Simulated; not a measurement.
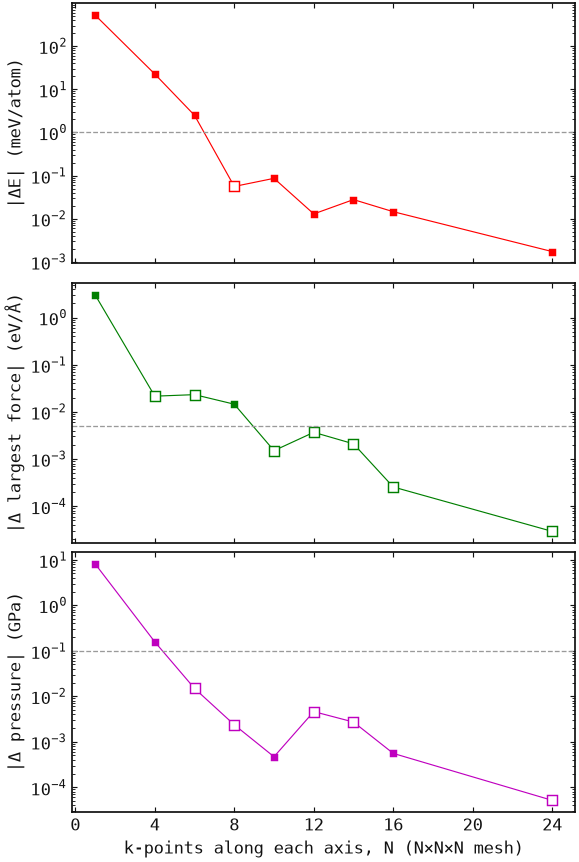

Scan of the k-point mesh.
Al₂Ru (I4/mmm, 3 atoms in the cell); DFT PBEsol, scalar-relativistic, plane waves, PAW; cutoff 420 eV, Gaussian smearing of 0.1 eV.
ΔE is the free energy less its value at the densest setting, 26×26×26.
Dashed lines or grey bands mark the tolerance: 1 meV/atom, 0.005 eV/Å and 0.1 GPa.
On logarithmic panels, open markers lie below the reference value and filled ones above.

From which setting is the free energy converged to 1 meV/atom?

The free energy is within 1 meV/atom of the densest setting's value from 8×8×8 on. It is off by 520 meV/atom at 1×1×1, 23 meV/atom at 4×4×4 and 2.5 meV/atom at 6×6×6. The system is metallic at this level.

How does the largest force behave (tolerance 0.005 eV/Å)?

The largest force is within 0.005 eV/Å of the densest setting's value from 10×10×10 on. It is off by 3 eV/Å at 1×1×1, 0.023 eV/Å at 6×6×6 and 0.015 eV/Å at 8×8×8.

How does the pressure behave (tolerance 0.1 GPa)?

The pressure is within 0.1 GPa of the densest setting's value from 6×6×6 on. It is off by 8.1 GPa at 1×1×1 and 0.16 GPa at 4×4×4.

Cost: 10 timed runs behind this (PBEsol single point; inputs of 3 atoms) took 0.39 to 18 s of wall time each (median 2.2 s), on one thread of Arm Neoverse V2 or Intel Xeon 6975P-C (Granite Rapids). The hosts were shared with other jobs. The program was a development build.
